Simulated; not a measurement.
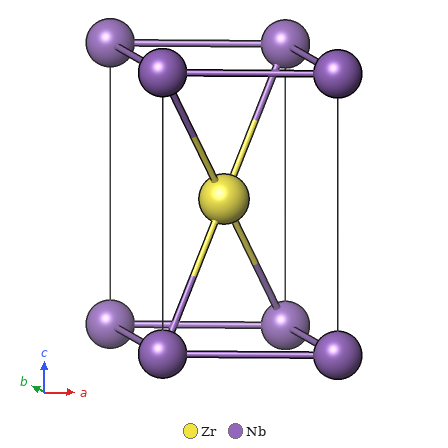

System: ZrNb, space group Cmmm (No. 65). The picture shows the cell.

Structure:
```
CELL_PARAMETERS angstrom
1.72019 -2.43956 0.00000
1.72019 2.43956 0.00000
0.00000 0.00000 4.86949
ATOMIC_POSITIONS crystal
Zr 0.50000 0.50000 0.50000
Nb 0.00000 0.00000 0.00000
```

Computed with an electronic-structure code: homogeneous strain of a crystal along one Voigt pattern with engineering shear, fractional coordinates fixed, by plane-wave density functional theory with PAW datasets, free energies less that of the undisturbed cell; scalar-relativistic. Level: PBEsol, no spin polarisation.

```json
{"setting": "wave cutoff", "value": "420 eV"}
{"setting": "k mesh", "value": "16×16×10"}
{"setting": "occupations", "value": "Gaussian"}
{"setting": "smearing width", "value": "0.15 eV"}
{"setting": "k shift", "value": "(0, 0, 0) (mesh steps)"}
{"setting": "start", "value": "as given"}
{"setting": "strain pattern", "value": "(1, 0, 0, 0, 0, 0) (xx yy zz yz xz xy with engineering shear)"}
```

Describe the result: the energy change against strain. The strain takes the values −0.1500, −0.0750, 0.0000, 0.0375, 0.1125, 0.1500.

The energy falls towards negative values, so the start isn't a stationary minimum along this path. The energy change is 126 meV/atom at strain −0.1500 and 262 meV/atom at 0.1500; the lowest computed point is at strain −0.0750 (−3 meV/atom), and no other minimum shows.

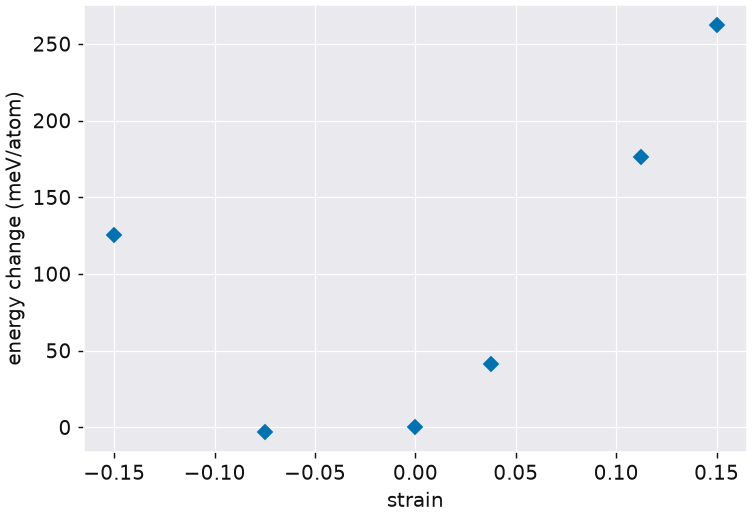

Caveats: reference crystal is not relaxed.

Time and hardware: 6 of the runs behind this (PBEsol single point; inputs of 2 atoms) needed 21 to 34 s of wall time each (median 28 s), on one thread (processor not recorded). The program was a development build.
